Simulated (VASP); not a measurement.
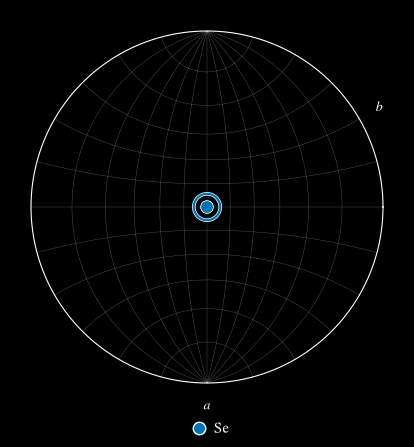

For TaPbSe2, an entry of the Crystallography Open Database, as set up for an electronic-structure calculation: directions from one lead atom at (2/3, 1/3, 0) to its bonded neighbours, in stereographic projection down c (filled: above the plane of the page or in it, open: below). The drawing is computed from the coordinates (standard cell, symmetry found to 0.002 Å).

Neighbours are counted up to 3.25 Å for Se; other elements are left out.

```
Pb Ta Se
1.0
     3.44000    0.00000    0.00000
    -1.72000    2.97913    0.00000
     0.00000    0.00000    9.35000
Pb Ta Se
1 1 2
Direct
  0.66667 0.33333 0.00000
  0.00000 0.00000 0.50000
  0.66667 0.33333 0.69000
  0.66667 0.33333 0.31000
```

### How many neighbours are there, and at what angles?

2: 2 Se at 2.90 Å. Angles between bonds: 180° (1×).

### What is the site's symmetry in the crystal?

Point group -6m2 (D3h), order 12: one −6 axis, three twofold axes, four mirror planes. In P-6m2 (No. 187) this is Wyckoff position 1e.

Run time: the PBE single point behind this (4 atoms in its input) took 46 s on one MPI rank of Intel Xeon 6975P-C (Granite Rapids). Launch command: `mpirun -np 1 vasp_std > vasp.out`. The host was shared, so the time is rough.
